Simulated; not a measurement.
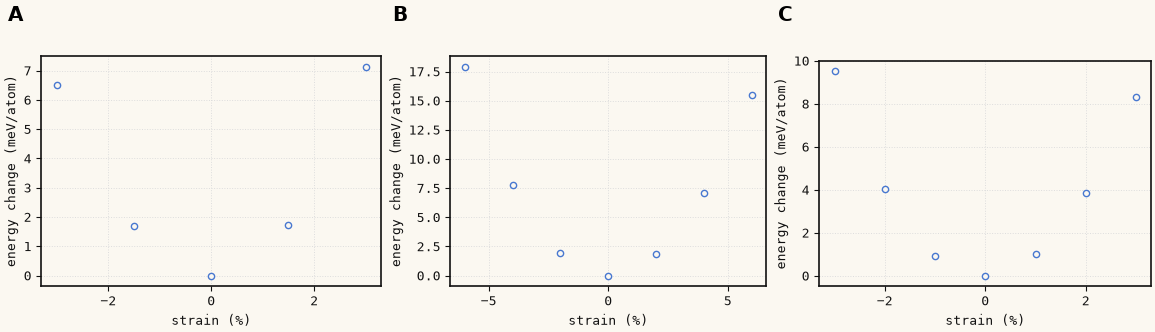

Each panel shows the energy change against strain for one of these solids: HgF, I4/mmm (No. 139), 18.5 Å³/atom, strain kind uniaxial c; SrC₂, I4/mmm (No. 139), 19.1 Å³/atom, strain kind uniaxial a; TiGa₃, I4/mmm (No. 139), 15.4 Å³/atom, strain kind clamped c.

Computed with an electronic-structure code: energy, stress and cell of a relaxed crystal along a series of strains, atoms and what the cell freedom names relaxed within the symmetry; stress is positive in compression; plane waves with PAW datasets, Γ-centred k mesh; energies extrapolated to zero smearing. Level: r2SCAN, no spin polarisation.

**Which panel belongs to which solid?**

A is HgF (energy change from 0.00 meV/atom to 7.14 meV/atom); B is SrC₂ (energy change from 0.00 meV/atom to 17.93 meV/atom); C is TiGa₃ (energy change from 0.00 meV/atom to 9.53 meV/atom).

Run times: 19 timed runs behind this (inputs of 6 to 8 atoms) needed 17 s to 4.5 min of wall time each (median 2.6 min), on one thread of various AMD EPYC, Arm Neoverse and Intel Xeon processors. The hosts were shared, so the times are rough. The program was a development build.
